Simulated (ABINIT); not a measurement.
**Geometry relaxation, with input and output: BAs (part 3 of 3)**

Continued. System: BAs (F-43m, 2 atoms in the cell). Method: Kohn-Sham DFT of a periodic cell, PBE, PseudoDojo NC SR PBE v0.4.1 standard, no spin polarisation (ABINIT 10.8.3); cutoff 1034.03 eV, 8×8×8 k-mesh, fermi-dirac of 0.05 eV. The structure derives from an entry of the Crystallography Open Database.

Geometry of the input (Å; fractional positions):
```
0.0000  2.3885  2.3885
2.3885  0.0000  2.3885
2.3885  2.3885  0.0000
As 0.7500  0.7500  0.7500
B  0.0000  0.0000  0.0000
```

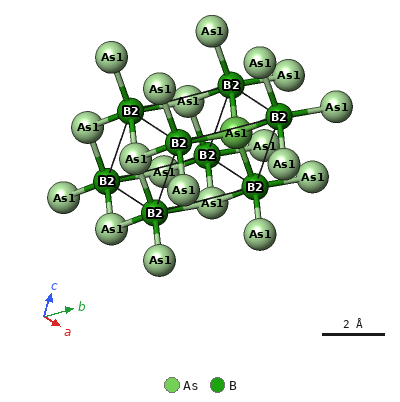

Figure 1. The geometry at step 2 of the log (ball-and-stick view of the cell of the calculation, seen slightly off an axis; neighbours outside the cell are drawn fainter; atoms are numbered from 1 in the order of the input).

**Trajectory as extended XYZ (Å, eV, eV/Å), 5 frames, from step=0 to step=4**
```
2
Lattice="0.0000 2.3885 2.3885 2.3885 0.0000 2.3885 2.3885 2.3885 0.0000" Properties=species:S:1:pos:R:3:forces:R:3 step=0 energy=-2966.28328
As    3.5827    3.5827    3.5827    0.0000   0.0000   0.0000
B     0.0000    0.0000    0.0000    0.0000   0.0000   0.0000
2
Lattice="0.0000 2.3952 2.3952 2.3952 0.0000 2.3952 2.3952 2.3952 0.0000" Properties=species:S:1:pos:R:3:forces:R:3 step=1 energy=-2966.28636
As    3.5928    3.5928    3.5928    0.0000   0.0000   0.0000
B     0.0000    0.0000    0.0000    0.0000   0.0000   0.0000
2
Lattice="0.0000 2.4038 2.4038 2.4038 0.0000 2.4038 2.4038 2.4038 0.0000" Properties=species:S:1:pos:R:3:forces:R:3 step=2 energy=-2966.28786
As    3.6057    3.6057    3.6057    0.0000   0.0000   0.0000
B     0.0000    0.0000    0.0000    0.0000   0.0000   0.0000
2
Lattice="0.0000 2.4050 2.4050 2.4050 0.0000 2.4050 2.4050 2.4050 0.0000" Properties=species:S:1:pos:R:3:forces:R:3 step=3 energy=-2966.28789
As    3.6075    3.6075    3.6075    0.0000   0.0000   0.0000
B     0.0000    0.0000    0.0000    0.0000   0.0000   0.0000
2
Lattice="0.0000 2.4050 2.4050 2.4050 0.0000 2.4050 2.4050 2.4050 0.0000" Properties=species:S:1:pos:R:3:forces:R:3 step=4 energy=-2966.28789
As    3.6076    3.6076    3.6076    0.0000   0.0000   0.0000
B     0.0000    0.0000    0.0000    0.0000   0.0000   0.0000
```

**Summary**

```tsv
quantity	value
outcome	converged
space group (tolerance 0.01 Å)	F-43m (216)
electrons treated	18
free energy	−2966.2879 eV
Fermi energy	6.927 eV
gap on the k-point mesh	1.23 eV
pressure	0.00 GPa
final volume	27.82 Å³
largest force (length of the vector) at the end	under 0.001 eV/Å
final cell	a = 3.401 Å, b = 3.401 Å, c = 3.401 Å, α = 60.00°, β = 60.00°, γ = 60.00°
hardware	1 thread of Arm Neoverse V1, 24 GiB of memory available, shared host
wall time	2.4 min
peak memory	0.09 GiB
```
